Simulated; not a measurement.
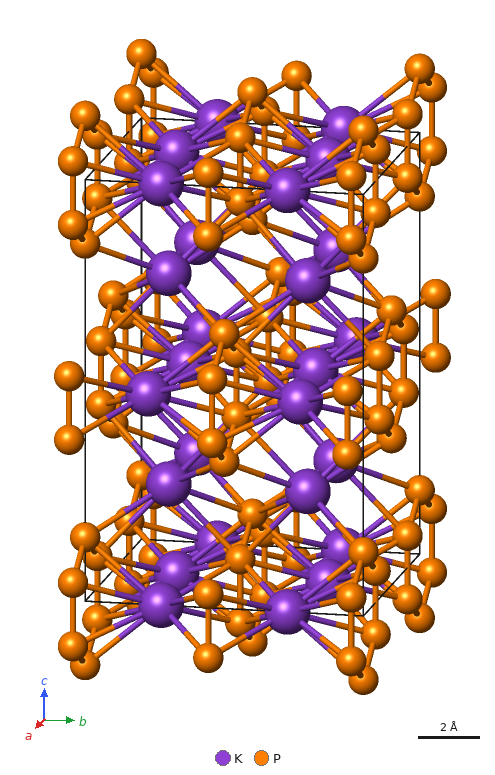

Structure drawing (ball-and-stick), viewed slightly off an axis. Atoms at the boundary of the conventional unit cell (the box) are drawn once for each face, edge or corner they touch. Some atoms of the next cells are drawn as well. Cell: a = 8.600 Å, b = 9.354 Å, c = 14.260 Å, α = 90.00°, β = 90.00°, γ = 90.00°.

In words:

- Formula: K2P3.
- The lattice is face-centred orthorhombic and the space group Fmmm (No. 69).
- Content of the cell: 16 K, 24 P (Z = 8).
- The neighbours of P are six K and two P (about 3.3 to 3.5 Å to K, 2.2 Å to P). K takes two kinds of site: 8f with eight P at about 3.4 Å; 8h with ten P at about 3.3 to 3.4 Å.
- With all bonds counted the structure is a three-dimensional framework. Leaving out the bonds to K, what remains is separate P6 groups.

The structure was taken from a structure listed in the Materials Project. Earlier steps of the study may have refined or changed the cell and positions. It was run through an electronic-structure code as a DFT input.

Timing: the PBE single point behind this (10 atoms in its input) took 7.2 s on one thread of Intel Xeon 6975P-C (Granite Rapids), with a peak memory of 0.6 GiB. The host was shared, so the time is rough. The program was a development build.
